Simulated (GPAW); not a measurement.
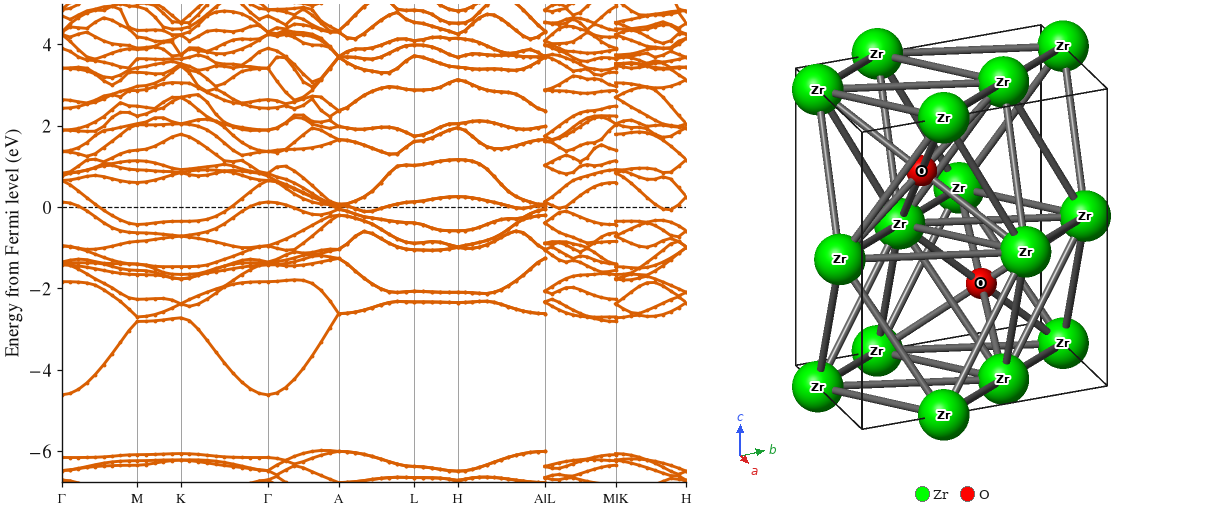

Band structure, beside the structure. Energies are counted from the Fermi level.

Structure: Zr$_{3}$O, space group P6_322, 8 atoms in the cell; a = 5.617 Å, c = 5.185 Å (hexagonal axes).

Computed with GPAW: PBEsol, PAW data sets generated in the run's folder for this functional, no spin polarisation, no spin-orbit coupling, 4×4×4 k mesh, 800 eV cutoff, Fermi-Dirac smearing of 0.05 eV.

Is there a gap at the Fermi level?

A metal: bands cross the Fermi level along this path.

The cell's inner coordinates are idealised or old. The k mesh is thin for a metal, so its Fermi level is uncertain. The cell is at −4 GPa in this functional. Bands are joined in order of energy, so crossings between the computed points show as kinks or gaps.

The PBEsol band structure behind this (8 atoms in its input) needed 17 min of wall time on one thread of Arm Neoverse V2. The host was shared, so the time is rough.
